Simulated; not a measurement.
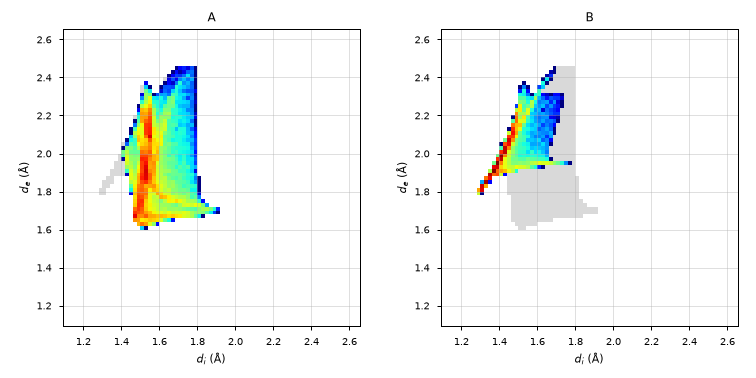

Fingerprint plots of the Hirshfeld surface computed for one BrF6 unit (covalently bonded non-metal atoms) in CsBrF6 in space group R-3, each panel colouring one kind of contact over the whole plot in grey. The kinds are F···Cs, F···F, in shuffled order.

The surface is where the fragment's share of the procrystal density (the sum of the densities of spherically averaged neutral Hartree-Fock atoms) equals one half. d_i and d_e are the distances from the surface to the nearest nucleus inside and outside. From Rb on the atoms have core potentials, so only their outer electrons count.

Origin of the cell: a calculation's input that goes back to an entry of the Crystallography Open Database (an earlier step may have relaxed or displaced it).

```
Cs Br F
1.0
     7.79934    0.00000    0.00000
    -3.89967    6.75443    0.00000
     0.00000    0.00000    7.96269
Cs Br F
3 3 18
Direct
  0.00000 0.00000 0.50000
  0.66667 0.33333 0.83333
  0.33333 0.66667 0.16667
  0.00000 0.00000 0.00000
  0.66667 0.33333 0.33333
  0.33333 0.66667 0.66667
  0.54750 0.82610 0.53030
  0.17390 0.72140 0.53030
  0.27860 0.45250 0.53030
  0.45250 0.17390 0.46970
  0.82610 0.27860 0.46970
  0.72140 0.54750 0.46970
  0.21417 0.15943 0.86363
  0.84057 0.05473 0.86363
  0.94527 0.78583 0.86363
  0.11917 0.50723 0.80303
  0.49277 0.61193 0.80303
  0.38807 0.88083 0.80303
  0.88083 0.49277 0.19697
  0.50723 0.38807 0.19697
  0.61193 0.11917 0.19697
  0.78583 0.84057 0.13637
  0.15943 0.94527 0.13637
  0.05473 0.21417 0.13637
```

> Which panel shows which contact, and what share of the surface does each take?

A: F···F, 70 % of the area, smallest d_i + d_e about 3.1 Å. B: F···Cs, 30 % of the area, smallest d_i + d_e about 3.1 Å.

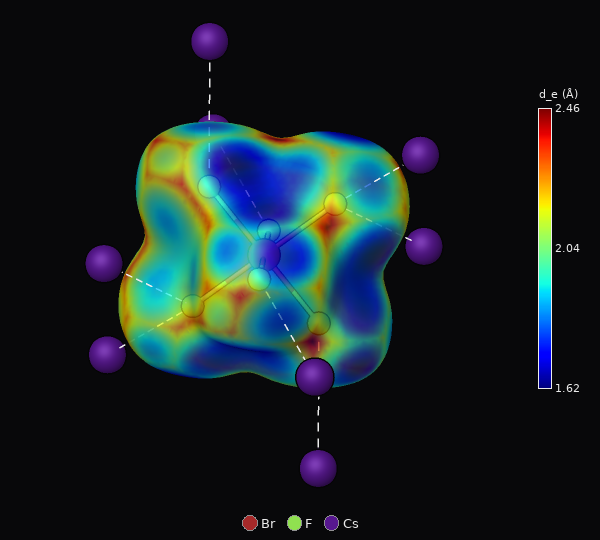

Hirshfeld surface computed for one BrF6 unit (covalently bonded non-metal atoms) in CsBrF6 in space group R-3, coloured by d_e. Dashed lines lead to the closest neighbours outside.

The PBEsol single point behind this (8 atoms in its input) took 19 s of wall time on one thread of Intel Xeon at 2.7 GHz, with a peak memory of 0.48 GiB. Command: `dft run input.yaml --threads 1 --pin off --max-ram 2560MiB --backend cpu --events-out ev --progress --plain --runs-dir out`. The host was shared, so the time is rough. The program was a development build.
